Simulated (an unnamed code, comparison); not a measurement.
System: LaC₂ (tetragonal CaC2-type), space group I4/mmm (No. 139).

Method: density functional and related methods for the ideal system with static nuclei, beside a published experiment (unnamed code).

The measurement: powder XRD, Cu K alpha1; impurity phase in La2C3 sample.

Settings: LDA: 420 eV, k mesh 16×16×16, own relaxed cell; PBE: 420 eV, k mesh 16×16×16, own relaxed cell; PBE+D3(BJ): 420 eV, k mesh 16×16×16, own relaxed cell; PBEsol: 420 eV, k mesh 16×16×16, own relaxed cell; r2SCAN: 500 eV, k mesh 16×16×16, own relaxed cell.

What does the calculation give for the volume of the conventional cell by several levels of theory beside the measured value? The cases: LDA; PBE; PBE+D3(BJ); PBEsol; r2SCAN.

The measured value is 101.65 Å³. About equally near: PBE; r2SCAN. From nearest to farthest: PBE 102.8 (+1.1 %); r2SCAN 102.9 (+1.3 %); PBE+D3(BJ) 100.2 (−1.5 %); PBEsol 99.0 (−2.6 %); LDA 96.9 (−4.7 %) (values in Å³). The measurement lies within the span of the levels: LDA falls short and PBE overshoots, the usual pattern of over- and underbinding.

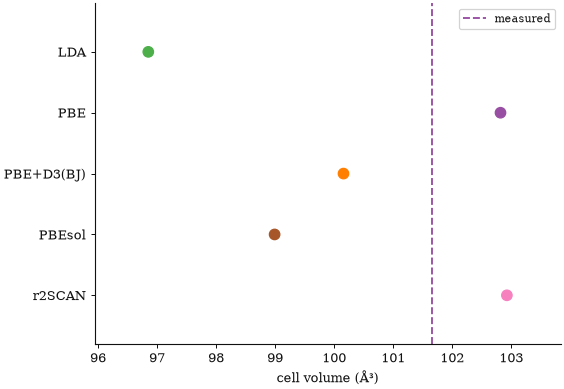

Keep in mind: about the measurement: minority impurity phase (under 15%) in La2C3 sample, from weak reflections; about the measurement and the calculation: same conventional tetragonal cell with two formula units, measured at ambient pressure against static nuclei; runs made as convergence tests (coarser mesh, lower cutoff, thinner slab) are left out here.

Notes kept with the whole set of runs made for this paper; some concern runs or levels that aren't shown here:
- Warning in the output of PBE, cutoff lowered to 240 eV probe on 6×6×6, PBE, cutoff lowered to 240 eV prerelax on 8×8×8, PBE, cutoff lowered to 240 eV relax on 16×16×16, PBE, cutoff lowered to 240 eV tightm on 16×16×16, PBE, cutoff lowered to 240 eV eos on 16×16×16: Warning: basis.ecutwfc = 240 eV is below the records' recommended 420 eV, and the density's cutoff is lower with it unless basis.ecutrho_ratio is high enough to keep the records' density cutoff: compare with a run at a higher cutoff
- Cells, moduli and phonons were computed without spin-orbit coupling.
- The crystal is metallic or has a gap under 0.25 eV in these runs, so it is treated with smearing and without the long-range dipole term; phonons and elastic constants depend on mesh and smearing, which were not converged separately.
- The levels marked 'coarse k mesh' or 'cutoff lowered' are unconverged on purpose, to show what the saving costs.
- The runs used are flagged as follows: more bands were taken in during the run (r2SCAN elastic on 16×16×16, LDA elastic on 16×16×16, PBE, cutoff lowered to 240 eV tightm on 16×16×16, PBE, cutoff lowered to 240 eV eos on 16×16×16); the cutoff lies below the one recommended for the datasets (PBE, cutoff lowered to 240 eV probe on 6×6×6, PBE, cutoff lowered to 240 eV prerelax on 8×8×8, PBE, cutoff lowered to 240 eV relax on 16×16×16, PBE, cutoff lowered to 240 eV tightm on 16×16×16).
- The levels differ in their occupations: smearing of 0.15 eV for PBE, coarse k mesh, PBE, cutoff lowered to 240 eV, LDA, PBE, PBEsol, r2SCAN; smearing of 0.1 eV for PBE+D3(BJ), PBE, r2SCAN.

Time and hardware: 25 of the runs behind this (unnamed code; inputs of 3 atoms) took 0.87 s to 19 min of wall time each (median 54 s), on 1 to 2 threads of various AMD EPYC, Arm Neoverse and Intel Xeon processors (where recorded). For example: PBEsol single point, 0.91 s on one thread; LDA single point, 1.6 s on one thread; PBEsol cell relaxation (3 runs), 8 to 54 s each on one thread; r2SCAN cell relaxation, 98 s on 2 threads; LDA elastic-constant run, 10 min on one thread; r2SCAN elastic-constant run, 19 min on 2 threads. Launch command of the longest: `dft run input.yaml --threads 2 --pin off --max-ram 5120MiB --backend cpu --events-out ev --progress --plain --runs-dir out`. The times give a sense of scale, and aren't a controlled comparison. Some hosts were shared with other jobs. The unnamed code was a development build.
